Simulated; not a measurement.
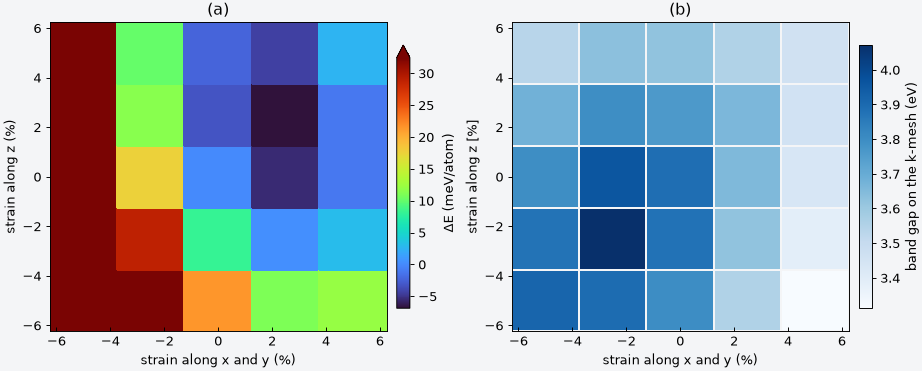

CsI (Pm-3m, No. 221; 2 atoms in the cell). The cell is strained homogeneously, by one strain along x and y and another along z, with fractional coordinates fixed (x, y and z along the cube axes). Coordinates scanned: (1) strain along x and y; (2) strain along z. The grid has 5 × 5 points. Points are written as (first, second). Energies: meV/atom, counted from the unstrained cell. The reference cell is the one listed in the database, not relaxed at this level. Method: DFT PBE, scalar-relativistic, plane waves, PAW. Settings: cutoff 420 eV, k-mesh 6×6×6, gaussian smearing 0.05 eV, no spin polarisation.

Panel (a) is the energy; panel (b) is the computed band gap on the k-mesh, in eV.

Drawn: one coloured cell a grid point, one colour for all values above the top of the scale.

Q: How does the band gap on the k-mesh vary over the map, and what is it at the lowest grid point?

A: It runs from 3.31 eV at (5.0 %, −5.0 %) to 4.07 eV at (−2.5 %, −2.5 %). At the lowest grid point, (2.5 %, 2.5 %), it is 3.66 eV.
